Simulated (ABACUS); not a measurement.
**MoS$_{2}$: single-point calculation at one volume of an equation of state (part 2 of 2)**

The same run, continued: MoS$_{2}$ (P-3m1, 3 atoms in the cell); Kohn-Sham DFT of a periodic cell, r2SCAN, SG15 ONCV 1.2 PBE, no spin polarisation (ABACUS 3.10.1); cutoff 1360.57 eV, 7×7×3 k-mesh, fermi-dirac of 0.05 eV. The structure derives from a Materials Project entry. It belongs to a series of runs on one base structure; here: volume scaled by 1.02.

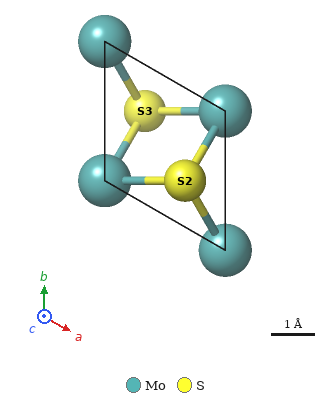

Figure 1. The input geometry (ball-and-stick view of the cell of the calculation, along the c axis; atoms are numbered from 1 in the order of the input).

## What the program printed, continued
```
 LCAO ALGORITHM --------------- ION=   1  ELEC=   7--------------------------------

 Density error is 3.25074864086e-05
----------------------------------------------------------
     Energy           Rydberg                 eV
----------------------------------------------------------
 E_KohnSham     -178.2005734694      -2424.5431860509
 E_Harris       -178.2017531504      -2424.5592364351
 E_Fermi        0.7305103266         9.9391028898
----------------------------------------------------------

 LCAO ALGORITHM --------------- ION=   1  ELEC=   8--------------------------------

 Density error is 9.49797230552e-06
----------------------------------------------------------
     Energy           Rydberg                 eV
----------------------------------------------------------
 E_KohnSham     -178.2005734723      -2424.5431860914
 E_Harris       -178.1997742249      -2424.5323117720
 E_Fermi        0.7304963540         9.9389127823
----------------------------------------------------------

 LCAO ALGORITHM --------------- ION=   1  ELEC=   9--------------------------------

 Density error is 2.79707219507e-06
----------------------------------------------------------
     Energy           Rydberg                 eV
----------------------------------------------------------
 E_KohnSham     -178.2005734732      -2424.5431861033
 E_Harris       -178.2007818485      -2424.5460211952
 E_Fermi        0.7305021610         9.9389917914
----------------------------------------------------------

 LCAO ALGORITHM --------------- ION=   1  ELEC=  10--------------------------------

 Density error is 2.39296696501e-07
----------------------------------------------------------
     Energy           Rydberg                 eV
----------------------------------------------------------
 E_KohnSham     -178.2005734732      -2424.5431861038
 E_Harris       -178.2005599914      -2424.5430026735
 E_Fermi        0.7305014348         9.9389819108
----------------------------------------------------------

 LCAO ALGORITHM --------------- ION=   1  ELEC=  11--------------------------------

 Density error is 2.7935292525e-08
----------------------------------------------------------
     Energy           Rydberg                 eV
----------------------------------------------------------
 E_KohnSham     -178.2005734732      -2424.5431861038
 E_KS(sigma->0) -178.1999748041      -2424.5350407924
 E_Harris       -178.2005761698      -2424.5432227922
 E_band         -15.2163186825       -207.0286366664
 E_one_elec     -98.5640656921       -1341.0329114584
 E_Hartree      58.4465118046        795.2055887666
 E_xc           -24.6688461234       -335.6368703638
 E_Ewald        -113.4129761241      -1543.0627024253
 E_entropy(-TS) -0.0011973383        -0.0162906229
 E_descf        0.0000000000         0.0000000000
 E_exx          0.0000000000         0.0000000000
 E_Fermi        0.7305015337         9.9389832559
----------------------------------------------------------

 charge density convergence is achieved
 final etot is -2424.5431861 eV
 EFERMI = 9.9389832559 eV

 STATE ENERGY(eV) AND OCCUPATIONS    NSPIN == 1
 1/20 kpoint (Cartesian) = 0.0000 0.0000 0.0000 (1660 pws)
       1       -54.5055      0.0136054
       2       -27.5349      0.0136054
       3       -27.5349      0.0136054
       4       -27.5136      0.0136054
       5       -5.75921      0.0136054
       6       -4.30770      0.0136054
       7        2.92914      0.0136054
       8        5.61007      0.0136054
       9        5.61007      0.0136054
      10        7.78765      0.0136054
      11        8.82375      0.0136054
      12        8.87868      0.0136054
      13        8.87868      0.0136054
      14        9.36095      0.0136053
      15        9.36095      0.0136053
      16        13.1174    3.36067e-30
      17        13.1174    3.36067e-30

 2/20 kpoint (Cartesian) = -0.14286 0.082479 0.0000 (1660 pws)
       1       -54.4998      0.0816327
       2       -27.5953      0.0816327
       3       -27.5489      0.0816327
       4       -27.5020      0.0816327
       5       -5.45762      0.0816327
       6       -4.24724      0.0816327
       7        3.31672      0.0816327
       8        5.00732      0.0816327
       9        5.76022      0.0816327
      10        7.16803      0.0816327
      11        8.00853      0.0816327
      12        8.11865      0.0816327
      13        8.75394      0.0816327
      14        9.90906      0.0526774
      15        10.1722    0.000762411
      16        12.6343    3.16953e-25
      17        13.0374    9.99267e-29

 3/20 kpoint (Cartesian) = -0.28571 0.16496 0.0000 (1660 pws)
       1       -54.4872      0.0816327
       2       -27.7291      0.0816327
       3       -27.5802      0.0816327
       4       -27.4750      0.0816327
       5       -4.71019      0.0816327
       6       -4.07728      0.0816327
       7        4.01963      0.0816327
       8        4.63320      0.0816327
       9        4.90703      0.0816327
      10        5.81250      0.0816327
      11        7.42399      0.0816327
      12        7.63004      0.0816327
      13        8.36843      0.0816327
      14        10.5549    3.64774e-07
      15        10.5646    3.00654e-07
      16        13.2172    2.73895e-30
      17        13.2280    2.20531e-30

 4/20 kpoint (Cartesian) = -0.42857 0.24744 0.0000 (1665 pws)
       1       -54.4771      0.0816327
       2       -27.8341      0.0816327
       3       -27.6051      0.0816327
       4       -27.4531      0.0816327
       5       -4.21582      0.0816327
       6       -3.65710      0.0816327
       7        3.04390      0.0816327
       8        4.44935      0.0816327
       9        5.18429      0.0816327
      10        5.58149      0.0816327
      11        6.40855      0.0816327
      12        7.83185      0.0816327
      13        8.13617      0.0816327
      14        10.7090    1.67269e-08
      15        11.4036    1.55159e-14
      16        13.4938    1.08432e-32
      17        13.8403    1.05987e-35

 5/20 kpoint (Cartesian) = -0.14286 0.24744 0.0000 (1660 pws)
       1       -54.4907      0.0816327
       2       -27.6836      0.0816327
       3       -27.5804      0.0816327
       4       -27.4826      0.0816327
       5       -4.92080      0.0816327
       6       -4.14017      0.0816327
       7        4.00222      0.0816327
       8        4.51967      0.0816327
       9        5.38096      0.0816327
      10        6.36698      0.0816327
      11        6.62112      0.0816327
      12        7.98838      0.0816327
      13        8.90601      0.0816327
      14        10.1422     0.00137723
      15        10.6207    9.79429e-08
      16        12.4969    4.94884e-24
      17        13.3443    2.15461e-31

 6/20 kpoint (Cartesian) = -0.28571 0.32991 0.0000 (1665 pws)
       1       -54.4793       0.163265
       2       -27.7854       0.163265
       3       -27.6258       0.163265
       4       -27.4581       0.163265
       5       -4.20187       0.163265
       6       -3.91018       0.163265
       7        3.84567       0.163265
       8        4.29209       0.163265
       9        5.14720       0.163265
      10        5.47858       0.163265
      11        6.36286       0.163265
      12        6.98395       0.163265
      13        9.19200       0.163265
      14        10.3655    3.21952e-05
      15        11.2512    6.53226e-13
      16        12.4313    3.66914e-23
      17        14.0718    2.06949e-37

[... levels at 14 further k points ...]

 correction force for each atom along direction 1 is 4.91874e-10
 correction force for each atom along direction 2 is 5.79483e-11
 correction force for each atom along direction 3 is 1.03536e-08
------------------------------------------------------------------------------------------
 TOTAL-FORCE (eV/Angstrom)
------------------------------------------------------------------------------------------
                       Mo1         0.0000000000         0.0000000000         0.0000000000
                        S1         0.0000000000         0.0000000000        -0.0368682265
                        S2         0.0000000000         0.0000000000         0.0368682265
------------------------------------------------------------------------------------------

----------------------------------------------------------------
 TOTAL-STRESS (KBAR)
----------------------------------------------------------------
        -6.1971105297         0.0000000000         0.0000000000
         0.0000000000        -6.1971105295        -0.0000000000
         0.0000000000        -0.0000000000        -7.7144358936
----------------------------------------------------------------
 TOTAL-PRESSURE: -6.702886 KBAR

 --------------------------------------------
 !FINAL_ETOT_IS -2424.5431861038387069 eV
 --------------------------------------------
```

## Standard output
```
ABACUS v3.10.1

               Atomic-orbital Based Ab-initio Computation at UStc

 dft_functional readin is: MGGA_X_R2SCAN+MGGA_C_R2SCAN
 dft_functional in pseudopot file is: PBE
 Please make sure this is what you need
 dft_functional readin is: MGGA_X_R2SCAN+MGGA_C_R2SCAN
 dft_functional in pseudopot file is: PBE
 Please make sure this is what you need

%%%%%%%%%%%%%%%%%%%%%%%%%%%%%%%%%%%%%%%%%%%%%%%%%%%%%%%%%%%%%%%%%%%%%%%%%%%%%%%%%%%%%%%%%%%%%%%%%%%%%%%%%
 Warning: the number of valence electrons in pseudopotential > 6 for Mo: [Kr] 4d5 5s1
 Pseudopotentials with additional electrons can yield (more) accurate outcomes, but may be less efficient.
 If you're confident that your chosen pseudopotential is appropriate, you can safely ignore this warning.
%%%%%%%%%%%%%%%%%%%%%%%%%%%%%%%%%%%%%%%%%%%%%%%%%%%%%%%%%%%%%%%%%%%%%%%%%%%%%%%%%%%%%%%%%%%%%%%%%%%%%%%%%

 UNIFORM GRID DIM        : 40 * 40 * 80
 UNIFORM GRID DIM(BIG)   : 8 * 8 * 20
func,idMGGA_X_R2SCAN 497
func,idMGGA_C_R2SCAN 498
 ---------------------------------------------------------
 Self-consistent calculations for electrons
 ---------------------------------------------------------
 SPIN    KPOINTS         PROCESSORS  THREADS     NBASE
 1       20              4           4           52
 ---------------------------------------------------------
 Use Systematically Improvable Atomic bases
 ---------------------------------------------------------
 ELEMENT ORBITALS        NBASE       NATOM       XC
 Mo      3s2p2d1f-7au    26          1
 S       2s2p1d-7au      13          2
 ---------------------------------------------------------
 Initial plane wave basis and FFT box
 ---------------------------------------------------------
 -------------------------------------------
 SELF-CONSISTENT :
 -------------------------------------------
 START CHARGE      : atomic
 ITER       ETOT/eV          EDIFF/eV         DRHO         DKIN
 GE1     -2.42321160e+03   0.00000000e+00   6.7596e-02   2.9351e-01
 GE2     -2.42256726e+03   6.44331998e-01   9.8219e-02   2.7171e-01
 GE3     -2.42442913e+03  -1.86186616e+00   3.3070e-02   6.9304e-02
 GE4     -2.42454273e+03  -1.13599202e-01   3.4066e-03   9.9761e-03
 GE5     -2.42454315e+03  -4.23019170e-04   8.0664e-04   1.2408e-03
 GE6     -2.42454318e+03  -3.16328182e-05   1.6176e-04   1.7841e-04
 GE7     -2.42454319e+03  -1.90765383e-06   3.2507e-05   4.1239e-05
 GE8     -2.42454319e+03  -4.05510014e-08   9.4980e-06   1.8662e-05
 GE9     -2.42454319e+03  -1.18538158e-08   2.7971e-06   4.6896e-06
 GE10    -2.42454319e+03  -5.04253142e-10   2.3930e-07   4.5717e-07
 GE11    -2.42454319e+03  -3.13224728e-11   2.7935e-08   3.6650e-07
----------------------------------------------------------------
 TOTAL-STRESS (KBAR)
----------------------------------------------------------------
        -6.1971105297         0.0000000000         0.0000000000
         0.0000000000        -6.1971105295        -0.0000000000
         0.0000000000        -0.0000000000        -7.7144358936
----------------------------------------------------------------
 TOTAL-PRESSURE: -6.702886 KBAR
```

## File mulliken.txt
```
 0
CALCULATE THE MULLIkEN ANALYSIS FOR EACH ATOM
 Total charge:	26
Decomposed Mulliken populations
0                             Zeta of Mo              Spin 1
s                                      0              1.9841
s                                      1              0.2610
s                                      2              0.0021
SUM OVER M+Zeta                                       2.2472

pz                                     0              1.9959
px                                     0              1.9947
py                                     0              1.9945
SUM OVER M                                            5.9851
pz                                     1              0.1631
px                                     1              0.1677
py                                     1              0.1152
SUM OVER M                                            0.4459
SUM OVER M+Zeta                                       6.4310

dz^2                                   0              0.9400
dxz                                    0              0.9202
dyz                                    0              0.8731
dx^2-y^2                               0              0.6927
dxy                                    0              0.9783
SUM OVER M                                            4.4044
dz^2                                   1              0.0040
dxz                                    1             -0.0047
dyz                                    1             -0.0039
dx^2-y^2                               1             -0.0047
dxy                                    1             -0.0074
SUM OVER M                                           -0.0167
SUM OVER M+Zeta                                       4.3877

fz^3                                   0              0.0200
fxz^2                                  0              0.0301
fyz^2                                  0              0.0304
fzx^2-zy^2                             0              0.0312
fxyz                                   0              0.0423
fx^3-3*xy^2                            0              0.0288
f3yx^2-y^3                             0              0.0215
SUM OVER M                                            0.2043
SUM OVER M+Zeta                                       0.2043

SUM OVER M+Zeta+L                                    13.2702

Total Charge on atom:                 Mo             13.2702


1                              Zeta of S              Spin 1
s                                      0              1.8972
s                                      1              0.0129
SUM OVER M+Zeta                                       1.9101

pz                                     0              1.5289
px                                     0              1.4083
py                                     0              1.3265
SUM OVER M                                            4.2637
pz                                     1             -0.0008
px                                     1             -0.0125
py                                     1             -0.0083
SUM OVER M                                           -0.0216
SUM OVER M+Zeta                                       4.2421

dz^2                                   0              0.0548
dxz                                    0              0.0384
dyz                                    0              0.0347
dx^2-y^2                               0              0.0343
dxy                                    0              0.0505
SUM OVER M                                            0.2126
SUM OVER M+Zeta                                       0.2126

SUM OVER M+Zeta+L                                     6.3649

Total Charge on atom:                  S              6.3649


2                              Zeta of S              Spin 1
s                                      0              1.8972
s                                      1              0.0129
SUM OVER M+Zeta                                       1.9101

pz                                     0              1.5289
px                                     0              1.4083
py                                     0              1.3265
SUM OVER M                                            4.2637
pz                                     1             -0.0008
px                                     1             -0.0125
py                                     1             -0.0083
SUM OVER M                                           -0.0216
SUM OVER M+Zeta                                       4.2421

dz^2                                   0              0.0548
dxz                                    0              0.0384
dyz                                    0              0.0347
dx^2-y^2                               0              0.0343
dxy                                    0              0.0505
SUM OVER M                                            0.2126
SUM OVER M+Zeta                                       0.2126

SUM OVER M+Zeta+L                                     6.3649

Total Charge on atom:                  S              6.3649
```

The run was set up as follows.

## The input
```
INPUT_PARAMETERS
suffix              MoS2
calculation         scf
basis_type          lcao
pseudo_dir          ./
orbital_dir         ./
symmetry            1
dft_functional      MGGA_X_R2SCAN+MGGA_C_R2SCAN
ecutwfc             100
pseudo_rcut         10
nspin               1
nbands              17
ks_solver           genelpa
smearing_method     fd
smearing_sigma      0.00367493
scf_thr             1e-07
scf_nmax            100
mixing_type         broyden
mixing_beta         0.7
cal_force           1
cal_stress          1
mixing_tau          1
out_mul             1
```

## File STRU
```
ATOMIC_SPECIES
Mo 95.9500 Mo_ONCV_PBE-1.2.upf
S 32.0600 S_ONCV_PBE-1.2.upf

NUMERICAL_ORBITAL
Mo_confined-atom_7au_3s2p2d1f.orb
S_confined-atom_7au_2s2p1d.orb

LATTICE_CONSTANT
6.1394161635

LATTICE_VECTORS
1.0000000000 0.0000000000 0.0000000000
-0.5000000000 0.8660254038 0.0000000000
0.0000000000 0.0000000000 1.9558614199

ATOMIC_POSITIONS
Cartesian

Mo
0.0
1
0.0000000000 0.0000000000 0.9779307099 1 1 1

S
0.0
2
0.5000000000 0.2886751346 1.4564922121 1 1 1
-0.0000000001 0.5773502692 0.4993692077 1 1 1
```

## File KPT
```
K_POINTS
0
Gamma
7 7 3 0 0 0
```

Command:
```bash
OMP_NUM_THREADS=1 mpirun -np 4 abacus > log
```

## Results in brief

- outcome: converged
- space group (tolerance 0.01 Å): P-3m1 (164)
- electrons treated: 26
- free energy: −2424.5432 eV
- Fermi energy: 9.939 eV
- gap on the k-point mesh: none (metallic)
- pressure: −0.67 GPa
- largest force (length of the vector): 0.037 eV/Å
- hardware: 4 threads of Intel Xeon (Granite Rapids), 16 GiB of memory available, shared host

## Notes

Points of doubt noted for this run: home made orbitals.
